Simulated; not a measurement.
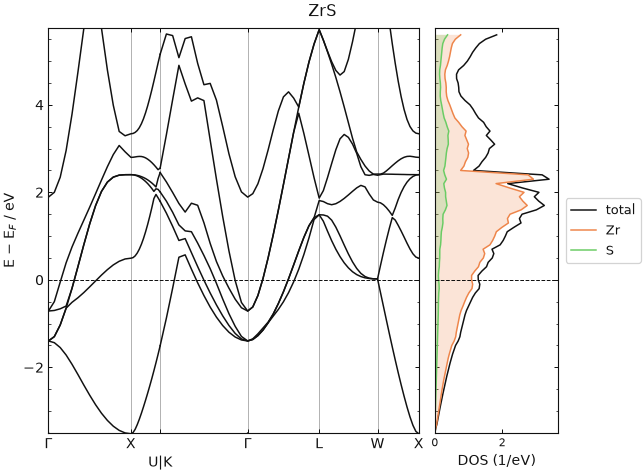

Band structure and density of states. Energies are counted from the Fermi level. The partial curves are projected on Löwdin-orthogonalised atomic shells.

> Which Bravais lattice do the labels of the path belong to?

A face-centred cubic lattice: the path Γ–X–U|K–Γ–L–W–X runs through the special points of its Brillouin zone.

Input of the run:

```
crystal:
  lattice:
    - [0.0, 2.6142601011, 2.6142601011]
    - [2.6142601011, 0.0, 2.6142601011]
    - [2.6142601011, 2.6142601011, 0.0]
  atoms:
    - { symbol: Zr, position: [0.0, 0.0, 0.0] }
    - { symbol: S, position: [0.5, 0.5, 0.5] }
basis:
  ecutwfc: 420
kpoints:
  mp_grid: { grid: [14, 14, 14] }
  band_path:
    path:
      - [[0.0, 0.0, 0.0], [0.5, 0.0, 0.5], [0.625, 0.25, 0.625]]
      - [[0.375, 0.375, 0.75], [0.0, 0.0, 0.0], [0.5, 0.5, 0.5], [0.5, 0.25, 0.75], [0.5, 0.0, 0.5]]
    npoints: 14
hamiltonian:
  xc: pbesol
scf:
  occupations: { method: gaussian, width: 0.1 }
  n_extra_bands: 6
output:
  forces: true
  stress: true
  eigenvalues: true
  populations: true
  dos: { projected: true, de: 0.02, nscf_kmesh: { grid: [21, 21, 21] } }
  bader: true
  write_density: true
  write_potential: true
  elf: true
  volumetric_format: npy
```

Command:
```bash
dft run input.yaml --threads 1 --pin off --max-ram 2560MiB --backend cpu --events-out ev --progress --plain --runs-dir out
```

> Is there a gap at the Fermi level?

A metal: 5 bands cross the Fermi level along this path.

> What is the density of states at the Fermi level?

The density of states at the Fermi level is about 1.3 per eV and cell (mean within 0.25 eV), or 0.66 per atom.

> Which states dominate at the Fermi level?

By projected weight, the states within 0.3 eV of the Fermi level are Zr almost alone.

Run time: a run of the PBEsol single point behind this (2 atoms in its input) needed 20 s on one thread of Arm Neoverse V1. The host was shared with other jobs. The program was a development build.
